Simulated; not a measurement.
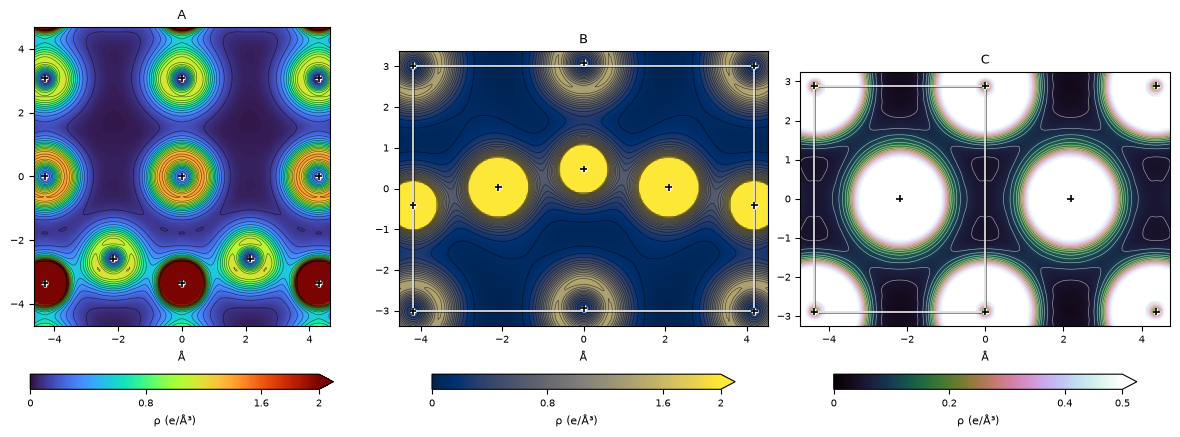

The valence charge density (pseudo) of 3 systems, each on a plane through atoms (crosses mark nuclei in the plane).

Method: DFT LDA, plane waves, PAW.

System 1: BaAs2Pd2, the (100) plane of the conventional cell. Space group P4/mmm; a cell that goes back to a database of computed crystals (as listed there, or changed since), not necessarily the ambient phase.

```
Ba As Pd
1.0
     4.37614    0.00000    0.00000
     0.00000    4.37614    0.00000
     0.00000    0.00000    5.78548
Ba As Pd
1 2 2
Direct
  0.00000 0.00000 0.00000
  0.50000 0.50000 0.72471
  0.50000 0.50000 0.27529
  0.50000 0.00000 0.50000
  0.00000 0.50000 0.50000
```

System 2: BaPbO3, the (100) plane of the conventional cell. Space group Imma.

```cif
data_structure
_symmetry_space_group_name_H-M 'P 1'
_symmetry_Int_Tables_number 1
_cell_length_a 5.9226
_cell_length_b 8.3734
_cell_length_c 6.0279
_cell_angle_alpha 90.000
_cell_angle_beta 90.000
_cell_angle_gamma 90.000
_cell_volume 298.94
loop_
_atom_site_label
_atom_site_type_symbol
_atom_site_fract_x
_atom_site_fract_y
_atom_site_fract_z
_atom_site_occupancy
Ba1 Ba 0.00000 0.25000 0.99406 1
Ba2 Ba 0.50000 0.75000 0.49406 1
Ba3 Ba 0.00000 0.75000 0.00594 1
Ba4 Ba 0.50000 0.25000 0.50594 1
Pb1 Pb 0.00000 0.00000 0.50000 1
Pb2 Pb 0.50000 0.50000 0.00000 1
Pb3 Pb 0.50000 0.00000 0.00000 1
Pb4 Pb 0.00000 0.50000 0.50000 1
O1 O 0.25000 0.95799 0.25000 1
O2 O 0.75000 0.45799 0.75000 1
O3 O 0.25000 0.04201 0.75000 1
O4 O 0.75000 0.54201 0.25000 1
O5 O 0.25000 0.54201 0.25000 1
O6 O 0.75000 0.04201 0.75000 1
O7 O 0.25000 0.45799 0.75000 1
O8 O 0.75000 0.95799 0.25000 1
O9 O 0.00000 0.25000 0.42634 1
O10 O 0.50000 0.75000 0.92634 1
O11 O 0.50000 0.25000 0.07366 1
O12 O 0.00000 0.75000 0.57366 1
```

System 3: BaNiS2, the (010) plane of the conventional cell. Space group P4/nmm; the program warned that a starting moment wasn't kept; spin-polarised, but the moments vanished.

```
CELL_PARAMETERS angstrom
4.29685 0.00000 0.00000
0.00000 4.29685 0.00000
0.00000 0.00000 8.66086
ATOMIC_POSITIONS crystal
Ba 0.50000 0.00000 0.79892
Ba 0.00000 0.50000 0.20108
Ni 0.50000 0.00000 0.41187
Ni 0.00000 0.50000 0.58813
S 0.00000 0.00000 0.50000
S 0.50000 0.50000 0.50000
S 0.50000 0.00000 0.15370
S 0.00000 0.50000 0.84630
```

### Which map belongs to which system?

Panel A is system 3, BaNiS2: the plane holds Ba, Ni and S. Ba–S (3.07 Å): ρ is about 0.18 e/Å³ halfway. Panel B is system 2, BaPbO3: the plane holds Ba, Pb and O. Pb–O (2.14 Å): ρ at the midpoint is about 0.66 e/Å³. Panel C is system 1, BaAs2Pd2: the plane holds Ba and Pd.

Time and hardware: 3 timed runs behind this (inputs of 5 to 10 atoms) took 10 s to 3.1 min of wall time each, on one thread of Arm Neoverse V1. The hosts were shared, and the program was a development build.
